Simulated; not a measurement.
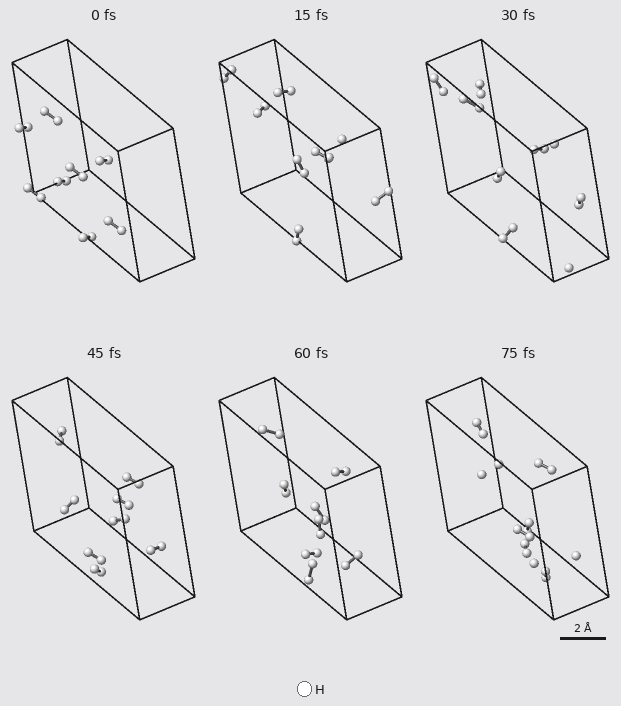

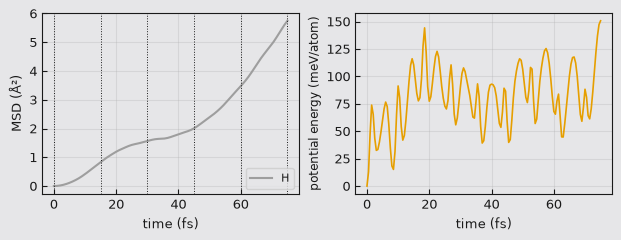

Molecular dynamics of a 16-atom cell of H (set up in Cmce), 75 fs long. Frames and the history of the run. A ball-and-stick model of the simulation cell, seen slightly off an axis. Atoms that leave the cell re-enter on the other side.

Computed with an electronic-structure code, DFT PBE, scalar-relativistic, plane waves, PAW. Settings: plane-wave cutoff 420 eV; k-point mesh 2 × 2 × 2; Fermi-Dirac smearing 0.224 eV; volume 1.1 times that of the reference cell; Nosé-Hoover thermostat (NVT); set temperature 2600 K; time step 0.5 fs.

Q: Describe the run.

A: The mean temperature in the second half is 2053 K (standard deviation 195 K). The potential energy in the second half lies on average 86.6 meV per atom above the first frame. The mean pressure there is 1.9 GPa. Root-mean-square distances from the starting positions over the second half, with the common drift of all atoms taken out: H 1.81 Å. The molecules turn and drift from their places.

Cost: the PBE dynamics run behind this (16 atoms in its input) took 2.1 min (wall time) on 4 threads (processor not recorded). Launch command: `dft run input.yaml --threads 4 --pin off --max-ram 5120MiB --backend cpu --events-out ev --progress --plain --runs-dir out`. The program was a development build.
